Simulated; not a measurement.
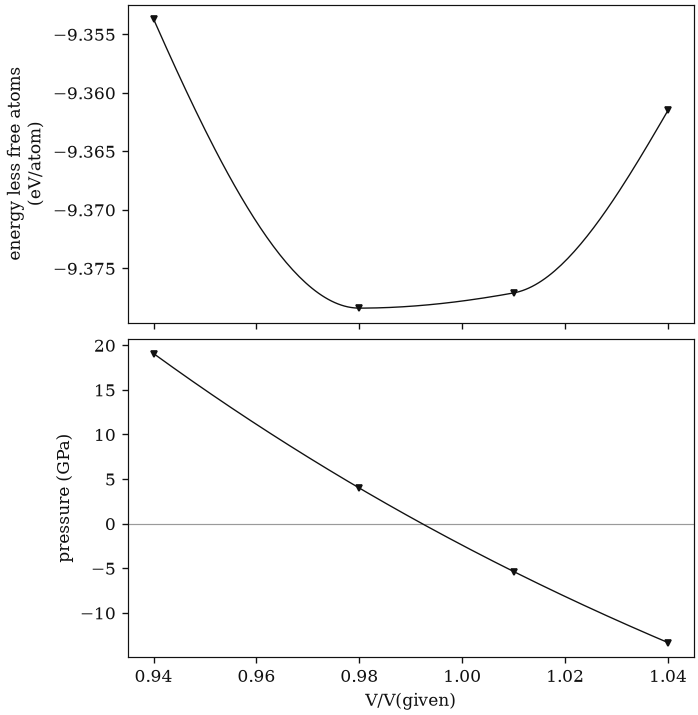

The figure shows the energy less free atoms and pressure against V/V(given) for VN, space group Fm-3m (No. 225).

The given structure:
```cif
data_structure
_symmetry_space_group_name_H-M 'P 1'
_symmetry_Int_Tables_number 1
_cell_length_a 2.9189
_cell_length_b 2.9189
_cell_length_c 2.9189
_cell_angle_alpha 60.000
_cell_angle_beta 60.000
_cell_angle_gamma 60.000
_cell_volume 17.59
loop_
_atom_site_label
_atom_site_type_symbol
_atom_site_fract_x
_atom_site_fract_y
_atom_site_fract_z
_atom_site_occupancy
V1 V 0.00000 0.00000 0.00000 1
N1 N 0.50000 0.50000 0.50000 1
```

Computed with an electronic-structure code: periodic Kohn-Sham DFT of a crystal at fixed atoms, scaled to the stated factor times the given cell; pressure positive in compression, energy less spherical unpolarised free atoms. Level: PBE, collinear spin. The state reached is without moments.

```csv
setting,value
method,all-electron LAPW
relativity,scalar
k mesh,14×14×14
occupations,Fermi–Dirac
smearing width,0.08 eV
basis error target,1 (meV/atom)
nucleus,Gaussian
```

V(given) is 8.79 Å³/atom.

**Where does the curve of the energy less free atoms have its lowest point?**

The lowest computed point is at V/V(given) 0.98 (−9.3784 eV/atom).

**How does the pressure vary with V/V(given)?**

It falls from 19.1 GPa at V/V(given) 0.94 to −13.3 GPa at 1.04, and changes sign near 0.99.

Time and hardware: 4 timed runs behind this (inputs of 2 atoms) took 41 to 43 s of wall time each, on one thread of Arm Neoverse V1. Launch command: `dft run input.yaml --threads 1 --pin off --max-ram 3072MiB --backend cpu --events-out ev --progress --plain --runs-dir out`. The hosts were shared with other jobs. The program was a development build.
